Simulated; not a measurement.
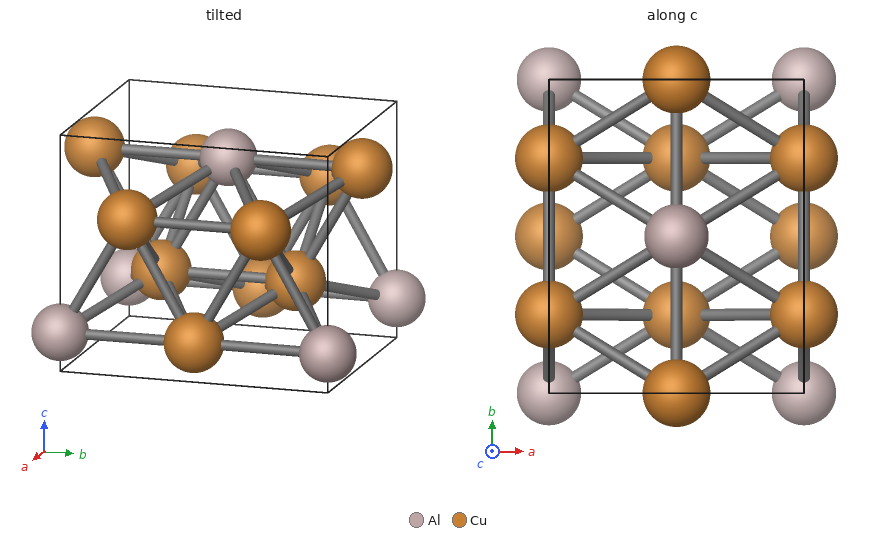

Shown here is a ball-and-stick view of the crystal, taken slightly off an axis and along the c axis. The edges of the conventional unit cell are marked. Cell: a = 4.24 Å, b = 5.21 Å, c = 4.53 Å, α = 90.00°, β = 90.00°, γ = 90.00°.

The structure was taken from a structure listed in the Materials Project. Earlier steps of the study, as a rule a relaxation of our own, may have changed the cell and positions, so they can lie some per cent off the listed ones. A calculation with the program used it as input.

> In words:

The solid is AlCu3. Space group: Pmmn (No. 59). Lattice: primitive orthorhombic. Counting shared atoms by their share gives 2 Al, 6 Cu, or 8 atoms. Around each Al lie twelve Cu in an anticuboctahedral arrangement at about 2.6 Å. Cu bonds to eight Cu and four Al in an anticuboctahedral arrangement (about 2.6 Å to Cu, 2.6 Å to Al). The bonds build a three-dimensional framework.

The calculation used DFT PBE, scalar-relativistic, plane waves, PAW, with a kinetic-energy cutoff of 420 eV, k-points on a 10×8×8 grid, Gaussian smearing of 0.1 eV, no spin polarisation.

> How large a gap does the method give, if there is one?

No gap: in this calculation bands cross the Fermi level.

> How charged are the atoms, by the Bader scheme?

Al +1.42 e; Cu -0.47 e.

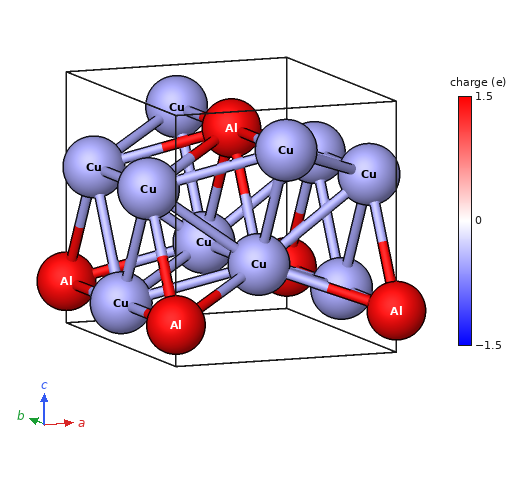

The atoms coloured by those charges. The run's cell of 8 atoms is drawn.

> Is this the optimised geometry for these settings?

Yes. All forces vanish to within 0.01 eV/Å. The pressure is 0.0 GPa, close to zero.

Timing: the PBE single point behind this (8 atoms in its input) needed 4.2 min of wall time on one thread of Intel Xeon Platinum 8259CL (Skylake/Cascade Lake), with a peak memory of 1.4 GiB. Command: `dft run input.yaml --threads 1 --pin off --max-ram 2560MiB --backend cpu --events-out ev --progress --plain --runs-dir out`. The host was shared with other jobs. The program was a development build.
